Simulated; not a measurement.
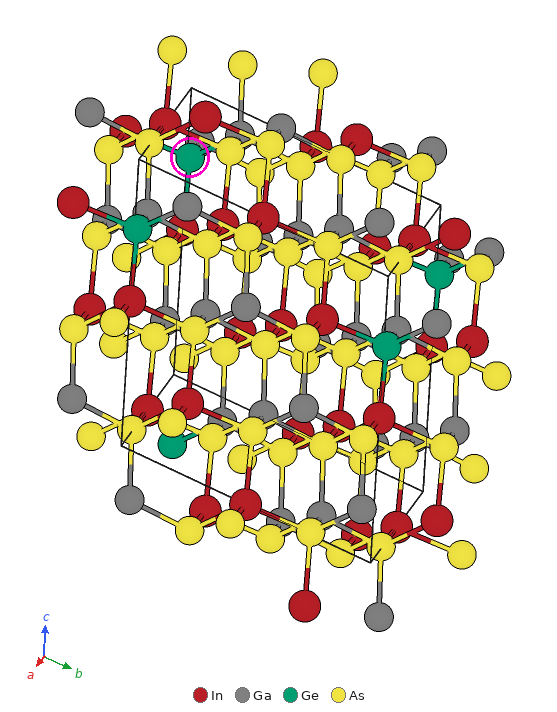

The image is a ball-and-stick drawing of a crystal, viewed slightly off an axis. The lines enclose the simulation cell; boundary atoms appear with their images. Atoms of adjacent cells appear where they bond to atoms in the box.

The composition is In8Ga8GeAs15.

What are the neighbours of As?

Two In and two Ga in a tetrahedral arrangement.

One atom is circled. What is it, and what surrounds it?

It is the only germanium atom in the cell, bonded to two In and two Ga in a tetrahedral arrangement.

Is the bonded network molecular, chain-like, layered or three-dimensional?

The bonds build a three-dimensional framework.

Starting structure: a structure listed in the Materials Project, repeated into a supercell with a point defect put in. The atoms were relaxed in a fixed cell with the program, DFT PBE, scalar-relativistic, plane waves, PAW.

Time and hardware: the PBE relaxation behind this (32 atoms in its input) took 3.1 min of wall time on 4 threads of Intel Xeon 6975P-C (Granite Rapids), with a peak memory of 4.8 GiB. The host was shared with other jobs. The program was a development build.
